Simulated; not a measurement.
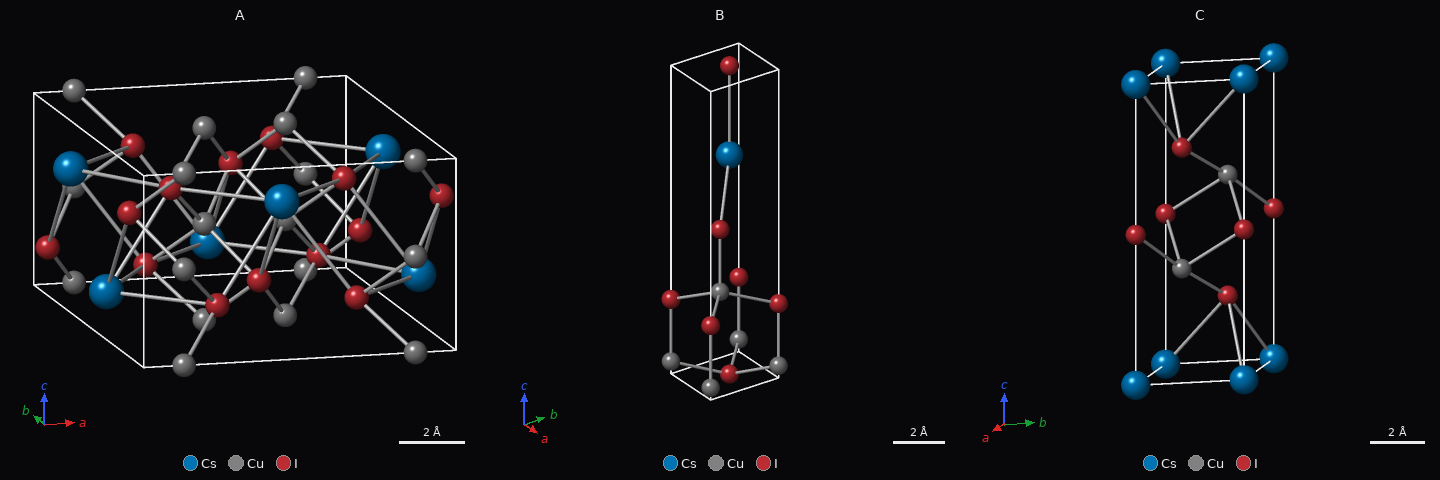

Three structures of CsCu2I3, each relaxed to rest (conventional cells in solid outline, small ones repeated, each panel with its own scale). Method: DFT, PBEsol, plane waves, PAW, without spin polarisation.

Name the structure in each panel.

Answer. A: 24 atoms a cell on a base-centred orthorhombic lattice, Cmcm; B: 6 atoms a cell on a primitive hexagonal lattice, P3m1; C: 6 atoms a cell on a primitive hexagonal lattice, P-3m1.

Which of these is lowest in energy, and how far above it do the others lie?

Answer. A, then B (+175 meV/atom) and C (+257 meV/atom), energies at zero smearing.

Collect the results in a table.

Answer.
| panel | structure | E − E(lowest) (meV/atom) | volume (Å³/atom) | gap (eV) |
| --- | --- | --- | --- | --- |
| A | Cmcm | 0 | 33.3 | 1.86 |
| B | P3m1 | 175 | 34.8 | 0.75 |
| C | P-3m1 | 257 | 29.3 | 0.76 |

Some of these may be structure types tried for this composition rather than known phases, and the most stable form need not be among them. Gaps are taken on the k-mesh or band path of each run.

Time and hardware: 3 timed runs behind this (PBEsol relaxation; inputs of 6 to 12 atoms) took 90 s to 3.8 min of wall time each, on 2 to 4 threads of various AMD EPYC and Intel Xeon processors. The hosts were shared with other jobs. The program was a development build.
